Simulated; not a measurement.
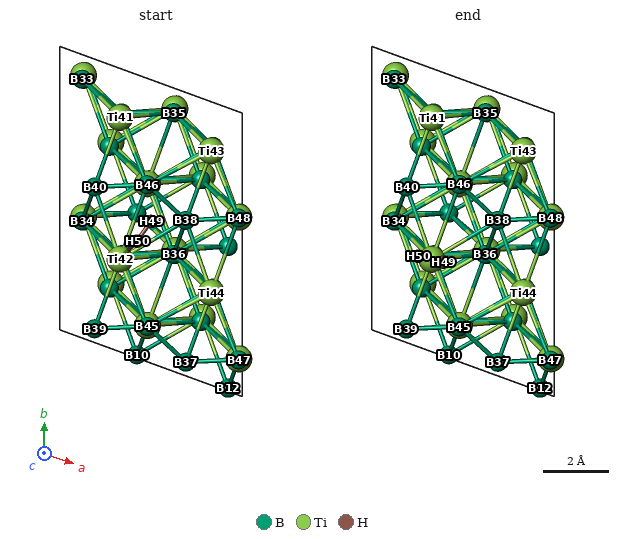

The structure of a slab of composition Ti₈B₁₆H (cut from the P6/mmm phase) before (left) and after (right) a constrained relaxation, at one scale.

A ball-and-stick model of the cell of the calculation, outlined in the plane, without the vacuum (origin shifted), seen along the c axis.

Case: 1 H2 a cell, flat, over a hollow Ti-B-B site. The slab is the (1 0 1) face of TiB2 with H2 on it. 24 atoms are held fixed.

Method: DFT PBE+D3(BJ), scalar-relativistic, plane waves, PAW. Settings: plane-wave cutoff 420 eV; k-point mesh 4 × 3 × 1; occupations gaussian; smearing width 0.1 eV; no spin polarisation; dipole correction; atoms relaxed in a fixed cell; force threshold 0.04 eV/Å; at most 100 steps.

### What changed between the two?

An H atom moves most: 1.43 Å at 78° to the normal (−c side). By element the largest moves are H 1.43 Å, Ti 0.03 Å, B 0.02 Å. The cell doesn't change. Among the contacts that change: H–Ti 2.740 → 1.995 Å, H–Ti 2.410 → 1.989 Å, H–H 0.750 → 0.800 Å, B–Ti 2.316 → 2.347 Å. Among the angles between lasting bonds that change: Ti–H–H 108.3° → 78.8°. After 13 accepted moves (15 points after the start) the energy has fallen by 0.465 eV per cell of the calculation. The largest force component left free by the constraints goes from 0.59 to 0.016 eV/Å. The line search rejected the trial steps at points 8, 14 of the run, counted from 0. The forces were under the threshold at step 13 (counted from 0), but the run went on from there.

Limits of the set-up: the periodic images lie only 6.0 Å apart, so the values are limited by the cell's size.

Cost: the PBE+D3(BJ) relaxation behind this (50 atoms in its input) needed 11 min of wall time on 4 threads of Intel Xeon Platinum 8488C (Sapphire Rapids), with a peak memory of 5 GiB. Command: `dft run input.yaml --threads 4 --pin off --max-ram 12288MiB --backend cpu --events-out ev --progress --plain --runs-dir out`. The host was shared with other jobs. The program was a development build.
